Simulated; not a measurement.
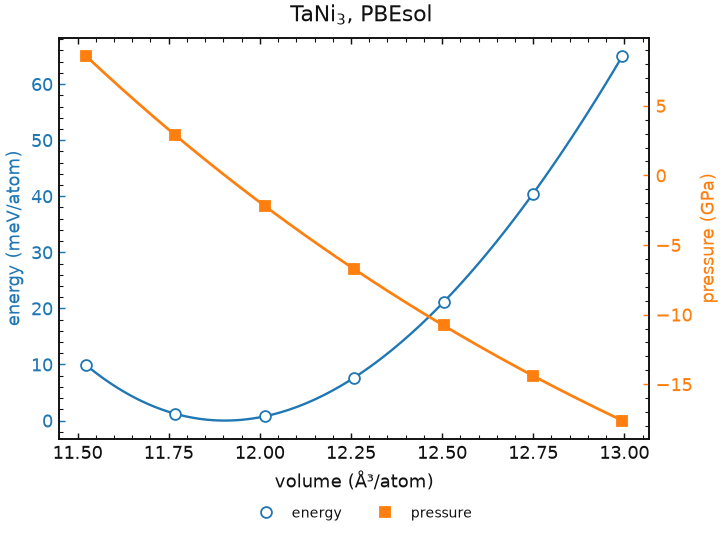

How it was computed, with an electronic-structure code: all-electron LAPW DFT, collinear spins; energies at scaled volumes of the given cell, shape and fractions fixed, counted from the fit's minimum, third-order Birch-Murnaghan fit. Level: PBEsol, collinear spin.

k mesh 10×10×10; occupations Fermi–Dirac; smearing width 0.05 eV; potentials all electron LAPW, scalar relativistic; program settings basis error eV/atom 0.001.

Cell as given: a = 4.525 Å, b = 4.525 Å, c = 4.525 Å, α = 132.74°, β = 132.74°, γ = 69.06°; 4 atoms.

Figure. Energy and pressure against volume for TaNi₃, space group I4/mmm (No. 139).

A third-order Birch–Murnaghan fit gives V0 = 11.90 Å³/atom, B0 = 245 GPa and B′ = 4.5. The energy is 9.88 meV/atom at volume 11.52 Å³/atom and 64.98 meV/atom at 12.99 Å³/atom; the lowest computed point is at volume 12.01 Å³/atom (0.76 meV/atom). The pressure falls from 8.57 GPa at volume 11.52 Å³/atom to −17.61 GPa at 12.99 Å³/atom, and changes sign near 11.91 Å³/atom.

Note: the program warns: seeded moment not kept; the atomic fractions, and in a volume scan the shape, are frozen while scaling, which makes layered, chain and framework solids too stiff.

Run time: the PBEsol equation of state behind this (4 atoms in its input) took 9.5 min on 4 threads of Arm Neoverse V1. The host was shared, so the time is rough. The program was a development build.
